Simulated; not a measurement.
```
CELL_PARAMETERS angstrom
4.73800 0.00000 0.00000
0.00000 4.73800 0.00000
0.00000 0.00000 3.18650
ATOMIC_POSITIONS crystal
Sn 0.50000 0.50000 0.50000
Sn 0.00000 0.00000 0.00000
O 0.80710 0.19290 0.50000
O 0.69290 0.69290 0.00000
O 0.19290 0.80710 0.50000
O 0.30710 0.30710 0.00000
```

Space group P4₂/mnm; not relaxed (largest force 0.3 eV/Å); computed pressure about 17 GPa in this cell.

All numbers below come from Kohn-Sham DFT of a periodic cell, BLYP, built-in PAW.

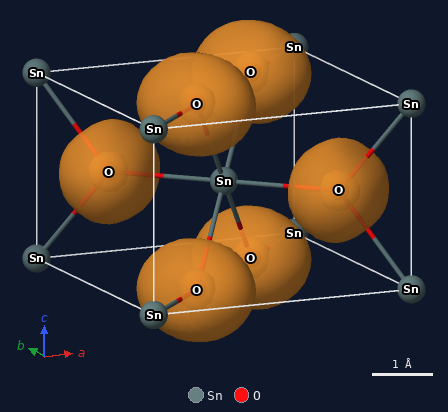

SnO2. Isosurface of the ELF at 0.65 (orange), seen at an oblique angle. Only the valence region is drawn (cores and ρ < 0.01 e/Å³ removed). Sticks mark near contacts.

Core electrons are frozen (PAW), and the valence fields are smoothed inside the atomic spheres.

Q: Where are the electrons localised?

A: The surface consists of four regions wrapped around O (the valence shell of each), counted in one cell of 6 atoms. Any copies at cell faces, edges or corners count once.

Values along the shortest contacts:
Sn–O (2.05 Å): the ELF peaks at about 0.80 in the valence shell of O, 0.6 Å from its nucleus, and is about 0.25 at the midpoint (no localised pair shows between them).

Q: Metal or insulator at this level of theory?

A: It is gapped, with a Kohn–Sham gap of 1.3 eV on the k-point mesh, an upper bound to the gap of this method.

Cost: the BLYP band structure behind this (6 atoms in its input) needed 9.9 s on 2 threads of Arm Neoverse V2, with a peak memory of 0.48 GiB. Launch command: `dft run input.yaml --threads 2 --pin off --max-ram 5632MiB --backend cpu --events-out ev --progress --plain --runs-dir out`. The host was shared, so the time is rough. The program was a development build.
